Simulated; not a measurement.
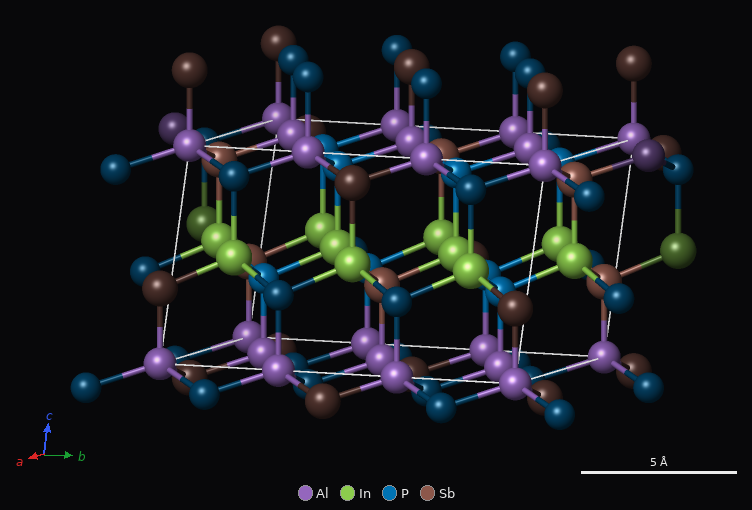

Ball-and-stick representation of a periodic structure, projected slightly off an axis. The frame is the conventional unit cell; atoms at its boundary are shown with their periodic copies. Atoms just outside the outline that bond to atoms inside are added, in fainter colours.

Cell parameters: a = 7.24 Å, b = 12.54 Å, c = 7.25 Å, α = 90.00°, β = 109.44°, γ = 90.00°.

Contacts drawn as bonds: Al–P up to 2.96 Å, Al–Sb up to 3.18 Å, In–P up to 3.24 Å, In–Sb up to 3.31 Å (cut-off distances).

The composition is Al$_{3}$In$_{3}$Sb$_{2}$P$_{4}$.

Q: State the lattice type.

A: Base-centred monoclinic.

Q: How do the bonded atoms link up through the crystal?

A: The bonds build a three-dimensional framework.

The initial geometry was a structure listed in the Materials Project, with elements exchanged, so it need not be a known form of the compound. Earlier steps of the study, as a rule a relaxation of our own, may have changed the cell and positions, so they can lie some per cent off the listed ones. It was set up as input for a calculation with the program.

The r2SCAN cell relaxation behind this (12 atoms in its input) was stopped at its time limit after 8.5 min of wall time on 2 threads of Arm Neoverse V2, with a peak memory of 1.7 GiB. The host was shared with other jobs. The program was a development build.
